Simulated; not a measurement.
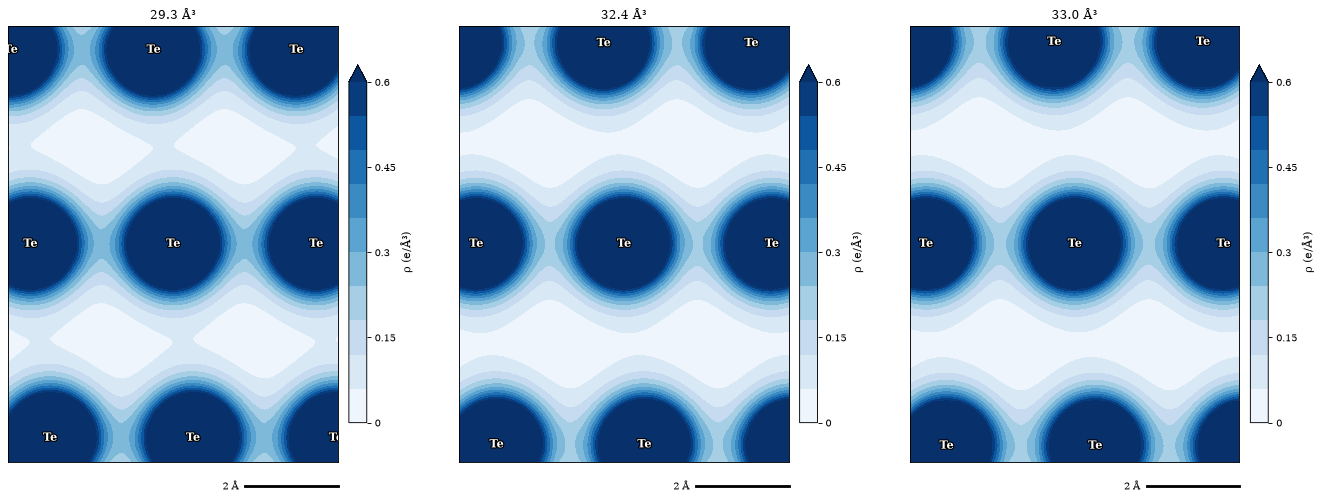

Te. The valence electron density of cells scaled evenly to different volumes (given per atom above each panel), on the (101̄) plane of each (indices in the axes of the cell below), at one length scale and on one colour scale.

A structure from a database of computed crystals, not necessarily the ambient phase.

The calculation used Kohn-Sham DFT of a periodic cell, LDA, built-in PAW.

The largest cell:

```cif
data_structure
_symmetry_space_group_name_H-M 'P 1'
_symmetry_Int_Tables_number 1
_cell_length_a 3.2161
_cell_length_b 3.2161
_cell_length_c 3.2161
_cell_angle_alpha 93.951
_cell_angle_beta 93.951
_cell_angle_gamma 93.951
_cell_volume 33.01
loop_
_atom_site_label
_atom_site_type_symbol
_atom_site_fract_x
_atom_site_fract_y
_atom_site_fract_z
_atom_site_occupancy
Te1 Te 0.50000 0.50000 0.50000 1
```

| volume (Å³/atom) | Te–Te contact in the plane (Å) | ρ at its midpoint (e/Å³) | pressure (GPa) | 
| --- | --- | --- | --- |
| 29.28 | 3.090 | 0.268 | 2.8 | 
| 31.15 | 3.154 | ? | ? | 
| 32.39 | 3.196 | 0.226 | −3.1 | 
| 33.01 | 3.216 | 0.217 | −3.9 | 

### What values belong in the row with question marks?

Over the known rows ln ρ falls by 1.65 per Å of Te–Te distance (a least-squares line), which gives 0.241 e/Å³ at 3.154 Å; the calculation gives 0.242 e/Å³. For the pressure, a straight line in volume between the neighbouring rows gives −0.7 GPa; the calculation gives −1.1, lower because pressure rises ever faster on compression.

Wall times: LDA single point (3 runs), 1.4 to 2 s each; LDA band structure, 2.3 s. They ran on 2 threads of Arm Neoverse V1. Launch command: `dft run input.yaml --threads 2 --pin off --max-ram 5632MiB --backend cpu --events-out ev --progress --plain --runs-dir out`. This isn't a like-for-like benchmark. The hosts were shared, so the times are rough. The program was a development build.
